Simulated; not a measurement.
## C: nudged elastic band (part 3 of 3)

C (defect cell, 29 atoms in the cell); DFT PBE, scalar-relativistic, plane waves, PAW, no spin polarisation; cutoff 420 eV, 4×4×3 k-mesh, Gaussian smearing of 0.1 eV. The structure derives from a Materials Project entry. It belongs to a series of runs on one base structure; here: climbing-image band for the jump of C by 1.88 A.

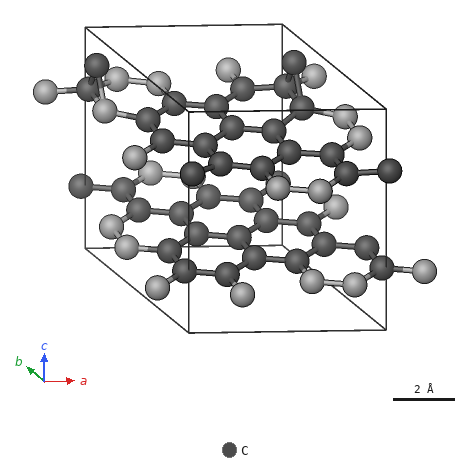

Figure 1. The starting structure (ball-and-stick view of the cell of the calculation, seen at an oblique angle; neighbours outside the cell are drawn fainter). An atom can appear more than once, as a periodic image.

## The last band as extended XYZ (Å, eV, eV/Å)
```
29
Lattice="6.1663 2.1361 0.0000 -1.2333 -6.4082 0.0000 0.0000 0.0000 -8.4654" Properties=species:S:1:pos:R:3:forces:R:3 image=0 energy=-7270.97233
C     0.0245   -3.8689   -6.0512   -0.0006  -0.0045   0.0008
C     2.4610   -3.9094   -6.0253    0.0014  -0.0022   0.0030
C     1.2447   -1.7595   -5.9729    0.0068  -0.0086   0.0001
C     0.0006    0.3259   -6.2726    0.0086  -0.0075   0.0006
C     3.6695   -1.7447   -6.0193    0.0088  -0.0078  -0.0016
C     2.4595    0.3710   -6.0002    0.0122  -0.0058   0.0000
C     4.9236    0.3720   -6.0079   -0.0076  -0.0011  -0.0025
C    -0.0216   -4.6056   -2.1993    0.0006  -0.0014   0.0001
C     2.4456   -4.6055   -2.1941    0.0011   0.0004   0.0001
C     1.2121   -2.4695   -2.1928    0.0015  -0.0003  -0.0002
C    -0.0212   -0.3334   -2.2009   -0.0002   0.0022   0.0005
C     3.6791   -2.4694   -2.1985   -0.0008  -0.0018  -0.0005
C     2.4449   -0.3334   -2.1943    0.0000   0.0002   0.0002
C     4.9118   -0.3340   -2.1954   -0.0011   0.0014  -0.0003
C     0.0053   -2.4722   -6.0083    0.0080  -0.0025  -0.0013
C     2.4694   -2.4711   -6.0006   -0.0100   0.0056   0.0021
C     1.2594   -0.3553   -6.0200   -0.0112   0.0060  -0.0009
C     4.9282   -2.4259   -6.2717   -0.0070   0.0046  -0.0044
C     3.6842   -0.3405   -5.9720   -0.0093   0.0038  -0.0025
C     1.2346   -4.5990   -6.0251    0.0002   0.0034   0.0014
C     4.9044    1.7685   -6.0513   -0.0009   0.0161  -0.0009
C     1.2117   -3.8939   -2.1943    0.0010   0.0006  -0.0001
C     3.6790   -3.8937   -2.1987    0.0000   0.0003  -0.0001
C     2.4458   -1.7576   -2.1939   -0.0003  -0.0017  -0.0001
C    -0.0216   -6.0299   -2.1993   -0.0011   0.0006   0.0005
C     4.9119   -1.7577   -2.2008   -0.0002  -0.0007   0.0007
C     3.6786    0.3784   -2.1928    0.0021   0.0008  -0.0001
C    -0.0211   -1.7570   -2.1955    0.0006  -0.0007   0.0001
C     4.9304   -3.1856    0.8701   -0.0024   0.0005   0.0050
29
Lattice="6.1663 2.1361 0.0000 -1.2333 -6.4082 0.0000 0.0000 0.0000 -8.4654" Properties=species:S:1:pos:R:3:forces:R:3 image=1 energy=-7270.97000
C    -0.0071   -4.0306   -6.0432    0.0007   0.0015   0.0010
C     2.4293   -4.0711   -6.0191    0.0002   0.0012   0.0000
C     1.2129   -1.9212   -5.9672   -0.0009   0.0023  -0.0003
C    -0.0309    0.1645   -6.2688   -0.0001   0.0000   0.0022
C     3.6377   -1.9065   -6.0118    0.0005   0.0014   0.0002
C     2.4279    0.2091   -5.9945   -0.0012   0.0005   0.0000
C     4.8917    0.2105   -6.0030    0.0016   0.0003   0.0001
C     0.0012   -4.4660   -2.2028   -0.0004  -0.0006   0.0001
C     2.4684   -4.4655   -2.2020   -0.0010  -0.0008   0.0000
C     1.2347   -2.3295   -2.1993   -0.0007  -0.0014   0.0000
C     0.0014   -0.1936   -2.2126   -0.0004  -0.0009   0.0002
C     3.7016   -2.3298   -2.2037   -0.0002  -0.0007   0.0002
C     2.4675   -0.1935   -2.2008   -0.0001  -0.0011   0.0000
C     4.9345   -0.1939   -2.2001   -0.0006  -0.0018   0.0001
C    -0.0264   -2.6338   -6.0024   -0.0003   0.0019  -0.0002
C     2.4374   -2.6329   -5.9938    0.0011   0.0009  -0.0002
C     1.2275   -0.5170   -6.0151   -0.0005   0.0007  -0.0015
C     4.8964   -2.5871   -6.2631    0.0012  -0.0003   0.0007
C     3.6523   -0.5021   -5.9661    0.0015  -0.0004  -0.0003
C     1.2030   -4.7609   -6.0184    0.0006   0.0025   0.0001
C     4.8727    1.6073   -6.0473    0.0027  -0.0006  -0.0010
C     1.2345   -3.7539   -2.1994   -0.0007  -0.0006   0.0001
C     3.7018   -3.7540   -2.2085   -0.0003  -0.0005   0.0001
C     2.4685   -1.6178   -2.2001   -0.0002  -0.0007   0.0001
C     0.0009   -5.8902   -2.2071   -0.0001  -0.0011   0.0000
C     4.9346   -1.6179   -2.2023   -0.0008  -0.0006  -0.0001
C     3.7012    0.5184   -2.1992   -0.0009  -0.0016   0.0001
C     0.0016   -1.6169   -2.2041   -0.0004  -0.0016   0.0000
C     4.9008   -3.3418    0.8767   -0.0002   0.0021  -0.0020
29
Lattice="6.1663 2.1361 0.0000 -1.2333 -6.4082 0.0000 0.0000 0.0000 -8.4654" Properties=species:S:1:pos:R:3:forces:R:3 image=2 energy=-7270.96358
C    -0.0472   -4.1892   -6.0278   -0.0078   0.0043   0.0037
C     2.3888   -4.2300   -6.0045    0.0105   0.0014  -0.0003
C     1.1726   -2.0798   -5.9534    0.0069  -0.0050   0.0002
C    -0.0713    0.0055   -6.2529   -0.0014   0.0102   0.0123
C     3.5974   -2.0655   -5.9978    0.0012   0.0131   0.0025
C     2.3874    0.0505   -5.9802    0.0066  -0.0111  -0.0001
C     4.8517    0.0517   -5.9890   -0.0146  -0.0029   0.0025
C     0.0331   -4.3290   -2.2165   -0.0012  -0.0028   0.0004
C     2.5004   -4.3282   -2.2187   -0.0006  -0.0027   0.0005
C     1.2664   -2.1922   -2.2151   -0.0009   0.0001   0.0005
C     0.0332   -0.0564   -2.2323   -0.0001  -0.0017   0.0001
C     3.7334   -2.1928   -2.2189   -0.0011  -0.0020   0.0007
C     2.4994   -0.0563   -2.2161   -0.0018  -0.0017   0.0008
C     4.9664   -0.0565   -2.2148   -0.0008  -0.0012   0.0005
C    -0.0666   -2.7922   -5.9883    0.0067  -0.0123   0.0009
C     2.3970   -2.7917   -5.9798    0.0028   0.0006  -0.0010
C     1.1869   -0.6757   -6.0001    0.0186   0.0000  -0.0040
C     4.8566   -2.7459   -6.2461    0.0000  -0.0064  -0.0108
C     3.6122   -0.6608   -5.9528   -0.0103  -0.0063   0.0012
C     1.1626   -4.9195   -6.0036    0.0060   0.0018   0.0006
C     4.8324    1.4482   -6.0323   -0.0097   0.0162  -0.0027
C     1.2664   -3.6166   -2.2140   -0.0006  -0.0016   0.0006
C     3.7337   -3.6168   -2.2271   -0.0004  -0.0019   0.0007
C     2.5003   -1.4805   -2.2153   -0.0021  -0.0010   0.0005
C     0.0327   -5.7530   -2.2237   -0.0016  -0.0025   0.0001
C     4.9664   -1.4807   -2.2150   -0.0014  -0.0017   0.0013
C     3.7330    0.6558   -2.2146   -0.0015  -0.0007   0.0005
C     0.0334   -1.4795   -2.2217    0.0003  -0.0009   0.0001
C     4.8627   -3.5016    0.8936   -0.0017   0.0186  -0.0126
29
Lattice="6.1663 2.1361 0.0000 -1.2333 -6.4082 0.0000 0.0000 0.0000 -8.4654" Properties=species:S:1:pos:R:3:forces:R:3 image=3 energy=-7270.57267
C    -0.0727   -4.2651   -6.1060    0.0042   0.0018  -0.0010
C     2.3683   -4.2722   -6.0043    0.0016  -0.0022   0.0026
C     1.1808   -2.1463   -5.9215    0.0028  -0.0151  -0.0009
C    -0.0079   -0.0422   -6.1245    0.0166  -0.0161   0.0165
C     3.6179   -2.1367   -5.9870   -0.0066   0.0025  -0.0025
C     2.4055   -0.0137   -5.9317   -0.0010  -0.0027  -0.0025
C     4.8640   -0.0093   -6.1065   -0.0024  -0.0002  -0.0002
C     0.0397   -4.2607   -2.2230    0.0000   0.0009  -0.0002
C     2.5070   -4.2596   -2.2292   -0.0010  -0.0003   0.0002
C     1.2726   -2.1239   -2.2220   -0.0004   0.0007   0.0002
C     0.0393    0.0122   -2.2392    0.0000   0.0005   0.0007
C     3.7394   -2.1252   -2.2286    0.0000   0.0015   0.0001
C     2.5059    0.0119   -2.2212    0.0002   0.0002   0.0001
C     4.9728    0.0120   -2.2230   -0.0002   0.0005  -0.0001
C    -0.0713   -2.8508   -6.0590    0.0062  -0.0058  -0.0040
C     2.3846   -2.8488   -5.9417   -0.0128   0.0087   0.0056
C     1.2279   -0.7386   -5.8682   -0.0012   0.0128   0.0036
C     4.8438   -2.8383   -6.1562    0.0059  -0.0211  -0.0042
C     3.6397   -0.7213   -5.9898   -0.0028  -0.0017  -0.0022
C     1.1591   -4.9769   -6.0132   -0.0088   0.0092  -0.0023
C     4.8403    1.4286   -6.1458    0.0155   0.0184   0.0036
C     1.2732   -3.5481   -2.2217   -0.0004   0.0005   0.0000
C     3.7396   -3.5484   -2.2393    0.0002   0.0002   0.0011
C     2.5063   -1.4124   -2.2218   -0.0002   0.0012   0.0001
C     0.0389   -5.6847   -2.2289   -0.0001   0.0003   0.0001
C     4.9726   -1.4124   -2.2227   -0.0005   0.0008  -0.0001
C     3.7394    0.7243   -2.2229   -0.0008   0.0008   0.0000
C     0.0396   -1.4114   -2.2290    0.0000   0.0003   0.0001
C     4.4988   -4.0817    0.9488   -0.0139   0.0034  -0.0143
29
Lattice="6.1663 2.1361 0.0000 -1.2333 -6.4082 0.0000 0.0000 0.0000 -8.4654" Properties=species:S:1:pos:R:3:forces:R:3 image=4 energy=-7270.96527
C    -0.1105   -4.2507   -5.9573   -0.0044  -0.0004   0.0061
C     2.3264   -4.2529   -6.0323    0.0031   0.0036   0.0060
C     1.1431   -2.1223   -6.0068    0.0046  -0.0056  -0.0034
C    -0.0619    0.0375   -6.2542    0.0114  -0.0056   0.0020
C     3.6034   -2.1280   -5.9826   -0.0051   0.0158  -0.0008
C     2.3701    0.0056   -5.9913    0.0157  -0.0071   0.0002
C     4.8308   -0.0223   -6.0004   -0.0180  -0.0029   0.0056
C     0.0848   -4.2721   -2.2121    0.0015   0.0021   0.0002
C     2.5519   -4.2717   -2.2163    0.0010   0.0014   0.0010
C     1.3177   -2.1355   -2.2143    0.0000   0.0015   0.0001
C     0.0848    0.0004   -2.2288    0.0005   0.0005   0.0000
C     3.7848   -2.1363   -2.2147    0.0010   0.0017   0.0005
C     2.5515    0.0004   -2.2119    0.0010   0.0008   0.0003
C     5.0180    0.0007   -2.2136    0.0021   0.0012  -0.0001
C    -0.1066   -2.8345   -5.9832    0.0112  -0.0120   0.0036
C     2.3536   -2.8399   -6.0066   -0.0087   0.0035  -0.0023
C     1.1700   -0.7093   -6.0337    0.0002  -0.0100  -0.0027
C     4.8322   -2.8040   -6.0029    0.0112   0.0059   0.0003
C     3.6071   -0.7118   -5.9551    0.0010   0.0010   0.0017
C     1.1263   -4.9679   -5.9921   -0.0066   0.0040   0.0015
C     4.7914    1.4081   -6.2492   -0.0167   0.0097  -0.0104
C     1.3183   -3.5599   -2.2117   -0.0001   0.0012   0.0004
C     3.7853   -3.5600   -2.2235    0.0010   0.0004   0.0011
C     2.5514   -1.4239   -2.2118    0.0006   0.0022   0.0003
C     0.0840   -5.6962   -2.2186    0.0015   0.0013   0.0003
C     5.0178   -1.4234   -2.2117    0.0018   0.0021   0.0003
C     3.7848    0.7127   -2.2124    0.0010   0.0005   0.0003
C     0.0848   -1.4229   -2.2208    0.0004   0.0005  -0.0003
C     4.2129   -4.6203    0.8909   -0.0123  -0.0172  -0.0117
29
Lattice="6.1663 2.1361 0.0000 -1.2333 -6.4082 0.0000 0.0000 0.0000 -8.4654" Properties=species:S:1:pos:R:3:forces:R:3 image=5 energy=-7270.97034
C    -0.2194   -4.3521   -5.9681   -0.0006  -0.0013  -0.0002
C     2.2175   -4.3539   -6.0443    0.0001  -0.0015  -0.0002
C     1.0343   -2.2237   -6.0195   -0.0016  -0.0004  -0.0001
C    -0.1705   -0.0640   -6.2694   -0.0005   0.0008  -0.0004
C     3.4946   -2.2290   -5.9954    0.0003  -0.0017  -0.0001
C     2.2615   -0.0958   -6.0034   -0.0007   0.0003   0.0000
C     4.7218   -0.1234   -6.0119   -0.0004  -0.0006  -0.0003
C     0.1903   -4.1962   -2.1986    0.0006   0.0010   0.0001
C     2.6573   -4.1962   -2.2036    0.0004   0.0007   0.0003
C     1.4233   -2.0598   -2.2007    0.0003   0.0009   0.0001
C     0.1903    0.0761   -2.2114    0.0006   0.0006   0.0001
C     3.8904   -2.0605   -2.2007    0.0006   0.0011   0.0001
C     2.6572    0.0762   -2.1995    0.0006   0.0008   0.0001
C     5.1233    0.0765   -2.2020    0.0006   0.0009   0.0000
C    -0.2154   -2.9358   -5.9943   -0.0009  -0.0003  -0.0002
C     2.2448   -2.9409   -6.0193   -0.0005  -0.0012   0.0000
C     1.0613   -0.8107   -6.0474    0.0001  -0.0013  -0.0002
C     4.7235   -2.9055   -6.0164   -0.0015  -0.0003   0.0001
C     3.4983   -0.8129   -5.9665    0.0005  -0.0009  -0.0001
C     1.0175   -5.0690   -6.0032   -0.0001  -0.0006  -0.0002
C     4.6820    1.3069   -6.2638   -0.0018  -0.0009   0.0013
C     1.4240   -3.4842   -2.1991    0.0002   0.0009   0.0001
C     3.8908   -3.4843   -2.2076    0.0008   0.0008   0.0003
C     2.6570   -1.3480   -2.1985    0.0006   0.0010   0.0001
C     0.1897   -5.6204   -2.2033    0.0006   0.0008   0.0001
C     5.1233   -1.3475   -2.1990    0.0006   0.0010   0.0001
C     3.8903    0.7883   -2.2020    0.0006   0.0005   0.0001
C     0.1903   -1.3473   -2.2062    0.0004   0.0009  -0.0001
C     4.1025   -4.7239    0.8760    0.0002  -0.0017  -0.0010
29
Lattice="6.1663 2.1361 0.0000 -1.2333 -6.4082 0.0000 0.0000 0.0000 -8.4654" Properties=species:S:1:pos:R:3:forces:R:3 image=6 energy=-7270.97233
C    -0.3318   -4.4506   -5.9729    0.0040   0.0101   0.0001
C     2.1050   -4.4526   -6.0512    0.0042   0.0018   0.0008
C     0.9219   -2.3222   -6.0253    0.0012   0.0023   0.0030
C    -0.2825   -0.1624   -6.2726    0.0022   0.0112   0.0006
C     3.3820   -2.3277   -6.0002   -0.0011   0.0135   0.0000
C     2.1491   -0.1942   -6.0079    0.0048  -0.0061  -0.0025
C     4.6093   -0.2220   -6.0193    0.0024   0.0115  -0.0016
C     0.2994   -4.1238   -2.1928   -0.0005   0.0014  -0.0002
C     2.7661   -4.1241   -2.1993    0.0009   0.0012   0.0001
C     1.5324   -1.9875   -2.1941   -0.0009   0.0007   0.0001
C     0.2993    0.1484   -2.2009   -0.0018  -0.0013   0.0005
C     3.9994   -1.9881   -2.1943   -0.0002  -0.0001   0.0002
C     2.7664    0.1486   -2.1954   -0.0006  -0.0017  -0.0003
C     5.2320    0.1487   -2.1985    0.0020   0.0002  -0.0005
C    -0.3279   -3.0341   -6.0006    0.0002  -0.0115   0.0021
C     2.1323   -3.0395   -6.0251   -0.0030  -0.0015   0.0014
C     0.9493   -0.9091   -6.0513   -0.0135  -0.0088  -0.0009
C     4.6111   -3.0038   -6.0200    0.0004  -0.0127  -0.0009
C     3.3858   -0.9113   -5.9720    0.0013  -0.0099  -0.0025
C     0.9051   -5.1676   -6.0083   -0.0018   0.0082  -0.0013
C     4.5699    1.2087   -6.2717   -0.0005  -0.0083  -0.0044
C     1.5331   -3.4119   -2.1943   -0.0010   0.0006  -0.0001
C     3.9996   -3.4120   -2.1993    0.0000  -0.0012   0.0005
C     2.7661   -1.2756   -2.1928   -0.0017   0.0014  -0.0001
C     0.2989   -5.5480   -2.1955    0.0003   0.0009   0.0001
C     5.2323   -1.2752   -2.1939    0.0016   0.0005  -0.0001
C     3.9993    0.8605   -2.2008    0.0007   0.0002   0.0007
C     0.2992   -1.2753   -2.1987   -0.0003  -0.0002  -0.0001
C     3.9934   -4.8177    0.8701    0.0008  -0.0023   0.0050
```

## Summary

| quantity | value |
| --- | --- |
| outcome | converged |
| highest image above the start | 0.400 eV |
| highest image above the end | 0.400 eV |
| electrons treated | 116 |
| wall time | 13 min (CPU time 35 min) |
| peak memory | 3.6 GiB |

## Notes

Whether the highest image is a saddle point, and of what order, was not checked.
